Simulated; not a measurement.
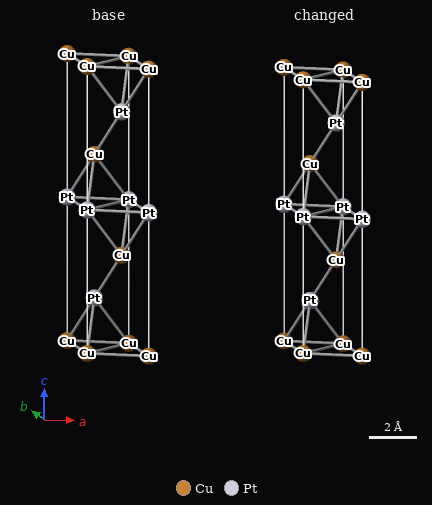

Left: crystalline CuPt (set up in R-3m). Right: the same structure after one change, at the same scale. A ball-and-stick model of the conventional cell (3 times the calculation's cell), seen slightly off an axis. Lengths and directions refer to the drawn axes.

Level of theory: DFT r2SCAN, scalar-relativistic, plane waves, PAW. Set-up: plane-wave cutoff 500 eV; k-point mesh 18 × 18 × 18; occupations gaussian; smearing width 0.1 eV; no spin polarisation.

> Which change leads from the left to the right?

The volume is changed by −12.0 %. The cell's shape and the atoms are relaxed at that volume.

> What does the change do?

Cell: a = b 2.720 → 2.612 Å (−3.9 %), c 12.756 → 12.165 Å (−4.6 %). Volume −12.0 %. No atom moves by more than 0.005 Å relative to the cell. Among the bonded contacts that change: Cu–Pt 2.643 → 2.527 Å, Pt–Pt 2.720 → 2.612 Å, Cu–Cu 2.720 → 2.612 Å. The space group stays R-3m (No. 166). It costs 173 meV per atom. Pressure: 0.0 GPa before, 38.7 GPa after. Both are metals.

Wall-clock times with 2 atoms in the input: r2SCAN fixed-volume relaxation, 67 s; r2SCAN single point, 80 s. They ran on one thread of Intel Xeon 6975P-C (Granite Rapids). Each time covers all that its run computed. The hosts were shared with other jobs. The program was a development build.
